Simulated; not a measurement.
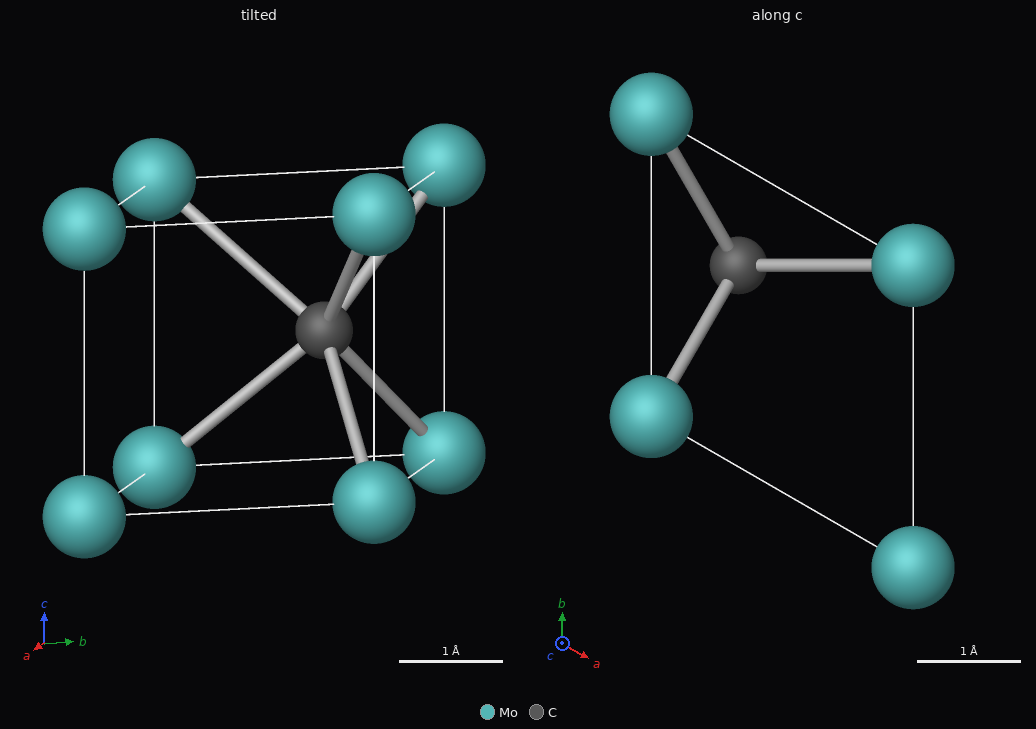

A ball-and-stick rendering, viewed slightly off an axis and along the c axis. Lines trace the edges of the conventional unit cell.

Size of the cell: a = 2.95 Å, b = 2.95 Å, c = 2.85 Å, α = 90.00°, β = 90.00°, γ = 120.00°.

Bonding distances used: C–Mo up to 2.80 Å (cut-off distances).

Q: Formula?

A: MoC. The cell holds 1 Mo, 1 C, counting shared atoms by their share.

Q: Which of the 230 space groups is it?

A: P-6m2 (No. 187), with Mo on 1a and C on 1d.

Q: Which known structure type is this?

A: Tungsten carbide (WC) type.

Q: To which atoms is each C bonded?

A: Six Mo in a trigonal prismatic arrangement at about 2.2 Å.

Q: Is the bonded network molecular, chain-like, layered or three-dimensional?

A: The bonds build a three-dimensional framework.

The structure was taken from a structure listed in the Materials Project. It was relaxed at fixed volume with the program, DFT PBE, scalar-relativistic, plane waves, PAW.

At this level of theory the cell isn't at rest (stretched, at -10 GPa), so its distances can differ from those at equilibrium, the more so the softer the solid.

Cost: the PBE fixed-volume relaxation behind this (2 atoms in its input) took 65 s (wall time) on one thread (processor not recorded). The program was a development build.
